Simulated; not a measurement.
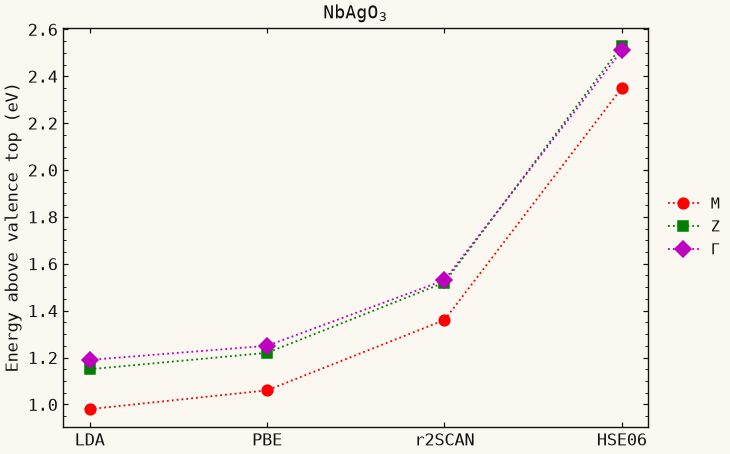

Lowest conduction level at each named k point, counted from the valence-band top at M, by several methods on one cell of NbAgO$_{3}$, space group P4/mbm (No. 127), 10 atoms in the cell, relaxed with r2SCAN; a = 5.535 Å, c = 3.967 Å (tetragonal axes). All runs are without spin-orbit coupling and carry no moments. The cell is at 5 GPa in PBE.

| method | program | M (eV) | Z (eV) | Γ (eV) |
| --- | --- | --- | --- | --- |
| LDA | unnamed code | 0.98 | 1.15 | 1.19 |
| PBE | unnamed code | 1.06 | 1.22 | 1.25 |
| r2SCAN | unnamed code | 1.36 | 1.52 | 1.53 |
| HSE06 | unnamed code | 2.35 | 2.53 | 2.51 |

**What does dielectric-dependent PBE0 give? It was run as: dielectric-dependent PBE0, built-in PAW set, 4×4×4 k mesh, 420 eV cutoff, fixed occupations.**

Exact exchange opens the gap over the semilocal values shown, the highest of which is 1.36 eV (r2SCAN) at M. dielectric-dependent PBE0 gives 1.97 eV at M, 2.15 eV at Z and 2.15 eV at Γ, which is +0.91 eV from PBE at M.

**Does dielectric-dependent PBE0 shift these levels rigidly from PBE?**

The shifts are +0.91 eV at M, +0.93 eV at Z and +0.90 eV at Γ, and at points that aren't plotted +0.98 eV (X), +1.04 eV (R) and +1.06 eV (A): over the named points that both runs hold, a spread of 0.16 eV on a mean of 0.97 eV, so one shift describes them only roughly.

**How do the methods rank at M?**

From low to high: LDA 0.98, PBE 1.06, r2SCAN 1.36, dielectric-dependent PBE0 1.97, HSE06 2.35 eV.

Settings. LDA: built-in PAW set, 6×6×6 k mesh, 420 eV cutoff, fixed occupations. PBE: built-in PAW set, 6×6×6 k mesh, 420 eV cutoff, Fermi-Dirac smearing of 0.02 eV. r2SCAN: built-in PAW set, 6×6×6 k mesh, 500 eV cutoff, fixed occupations. HSE06: built-in PAW set, 4×4×4 k mesh, 420 eV cutoff, fixed occupations.

These are five of the 6 methods that were run on this cell. The cell comes from a database of computed structures, and whether it is the stable form of this composition wasn't checked. LDA, r2SCAN, dielectric-dependent PBE0 and HSE06: the PAW data sets were made with another functional. LDA, GGA and most meta-GGA functionals understate gaps. dielectric-dependent PBE0 and HSE06: the k mesh is thin for exact exchange.

Run times: 5 timed runs behind this (inputs of 10 atoms) needed 6.1 s to 2.5 min of wall time each (median 11 s), on 4 threads of Intel Xeon Platinum 8259CL (Skylake/Cascade Lake). Among them: LDA single point, 6.1 s; PBE band structure, 8.1 s; r2SCAN single point, 11 s; HSE06 single point, 2 min. Launch command: `dft run input.yaml --threads 4 --pin off --max-ram 7372MiB --backend cpu --events-out ev --progress --plain --runs-dir out`. The times give a sense of scale, and aren't a controlled comparison. The hosts were shared with other jobs. The program was a development build.
